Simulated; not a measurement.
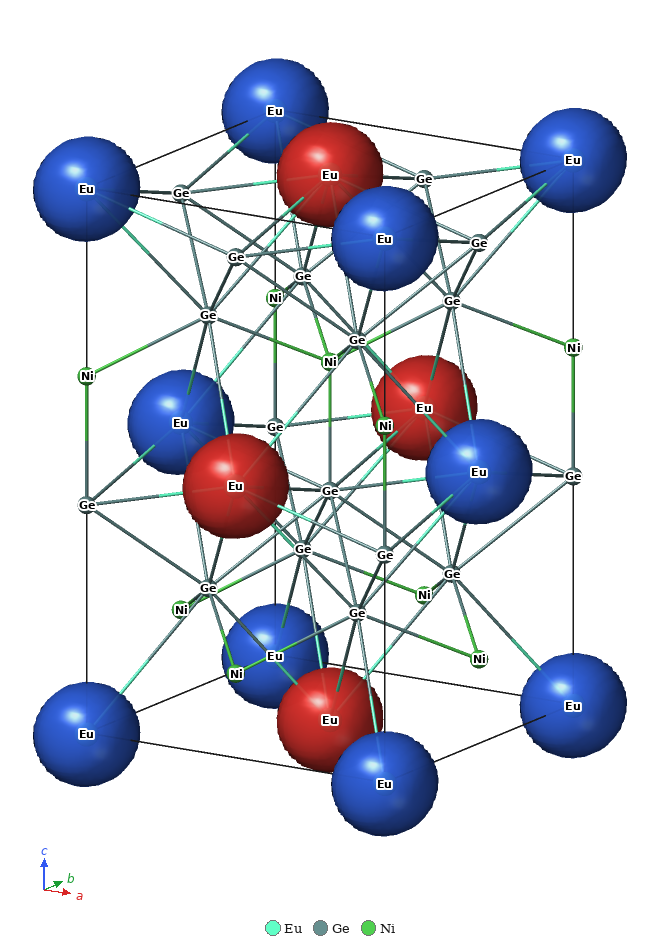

*EuNiGe₃. Isosurfaces of the spin density (up minus down) at +0.2 (blue) and −0.2 e/Å³ (red), seen at an oblique angle. Sticks mark near contacts.*

Space group I4mm (the run itself found Amm2); a cell that goes back to a database of computed crystals (as listed there, or changed since), not necessarily the ambient phase; started from the EuNiGe3 prototype, which need not be the ambient phase; no Hubbard U on the f states and no spin–orbit coupling; spin-polarised.

Computed with DFT PBE, scalar-relativistic, plane waves, PAW.

In a PAW calculation such maps are meaningful between the atoms, not at the nuclei.

Where is the spin, and how is it ordered?

The largest spin moments sit on Eu: +6.7 μB (×2) and −6.7 μB (×2) in one cell of 20 atoms: antiferromagnetic in this solution, which needn't be the ground state, with every nearest magnetic neighbour opposed. The cell of the calculation (10 atoms) carries 0.0 μB of net spin moment.

Cost: the PBE single point behind this (10 atoms in its input) took 2.8 min on 4 threads of Arm Neoverse V2, with a peak memory of 2.2 GiB. The host was shared with other jobs. The program was a development build.
